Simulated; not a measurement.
**ZrO₂: density, localisation and related maps**

Input

```
crystal:
  lattice:
    - [5.1157964016, 0.0, 0.0]
    - [0.0, -5.1157964016, 0.0]
    - [0.0, 0.0, -5.1157964016]
  atoms:
    - { symbol: Zr, position: [0.0, 0.0, 0.0] }
    - { symbol: Zr, position: [0.5, 0.5, 0.0] }
    - { symbol: Zr, position: [0.5, 0.0, 0.5] }
    - { symbol: Zr, position: [0.0, 0.5, 0.5] }
    - { symbol: O, position: [0.25, 0.25, 0.25] }
    - { symbol: O, position: [0.75, 0.75, 0.25] }
    - { symbol: O, position: [0.75, 0.25, 0.75] }
    - { symbol: O, position: [0.25, 0.75, 0.75] }
    - { symbol: O, position: [0.75, 0.75, 0.75] }
    - { symbol: O, position: [0.25, 0.25, 0.75] }
    - { symbol: O, position: [0.25, 0.75, 0.25] }
    - { symbol: O, position: [0.75, 0.25, 0.25] }
basis:
  ecutwfc: 420
kpoints:
  mp_grid: { grid: [6, 6, 6] }
hamiltonian:
  xc: pbe
scf:
  occupations: { method: gaussian, width: 0.05 }
output:
  forces: true
  stress: true
  eigenvalues: true
  write_density: true
  write_potential: true
  elf: true
  volumetric_format: npy
```

Run with:

```sh
dft run input.yaml --threads 1 --pin off --max-ram 2560MiB --backend cpu --events-out ev --progress --plain --runs-dir out
```

Below, planes, directions and counts refer to the conventional cell (a = 5.12 Å, b = 5.12 Å, c = 5.12 Å, α = 90.00°, β = 90.00°, γ = 90.00°).

Space group Fm-3m.

Theory: DFT PBE, scalar-relativistic, plane waves, PAW.

In a PAW calculation such maps are meaningful between the atoms, not at the nuclei.

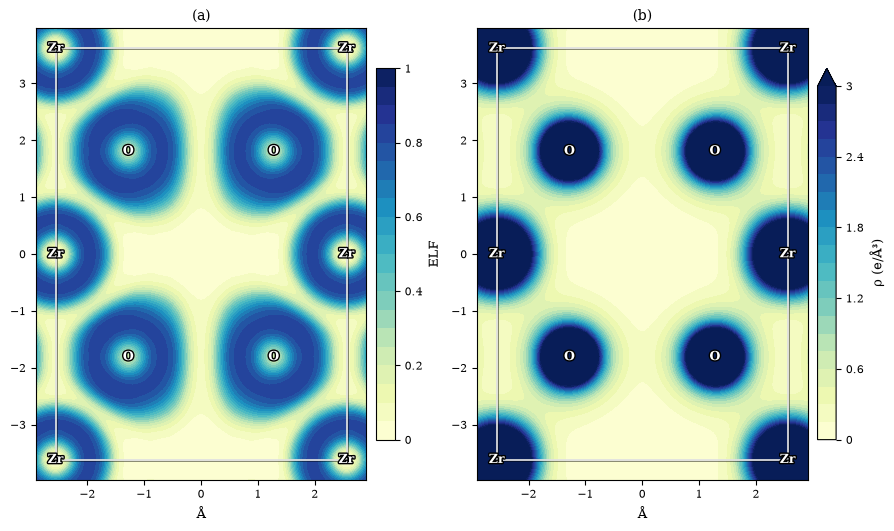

Figure 1. (a) ELF; (b) valence electron density on the (101) plane of the conventional cell.

### Read the bonding off the picture.

The section cuts through Zr and O sites.
Zr–O (2.22 Å): ρ at the midpoint is about 0.52 e/Å³; the ELF peaks at about 0.85 in the valence shell of O, 0.6 Å from its nucleus, and drops to about 0.20 between the two atoms; no localised pair shows between them.
Between the atoms the lowest density in this plane is 0.02 e/Å³.
The features right at Zr lie inside the PAW spheres, where the map follows smoothed inner orbitals and isn't to be read closely.

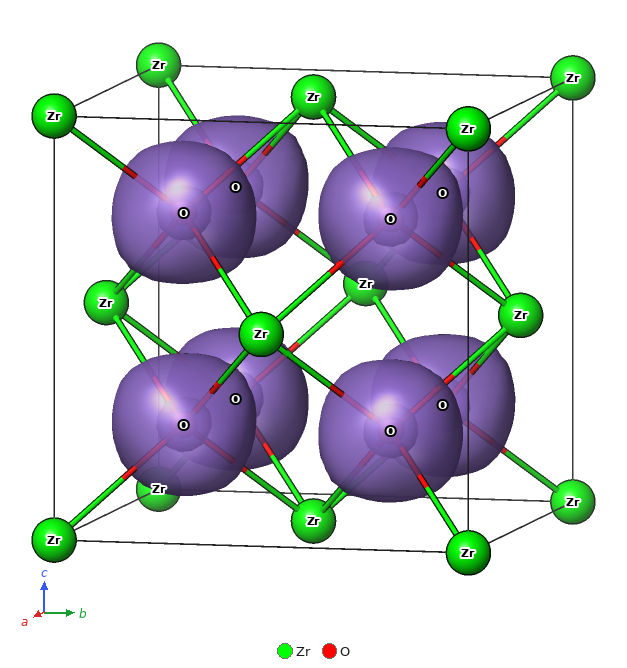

Figure 2. Isosurface of the electron localisation function at 0.65 (purple), seen slightly off an axis. Only the valence region is drawn (cores and ρ < 0.01 e/Å³ removed). Sticks mark near contacts.

### Describe the localisation domains.

At this value the surface marks out eight regions wrapped around O (the valence shell of each), counted in one cell of 12 atoms. Regions shared between cells count once.

### Metal or insulator at this level of theory?

It is gapped, with a Kohn–Sham gap of 3.3 eV at the computed k-points (the band edges may lie off the mesh, which would make the gap smaller).
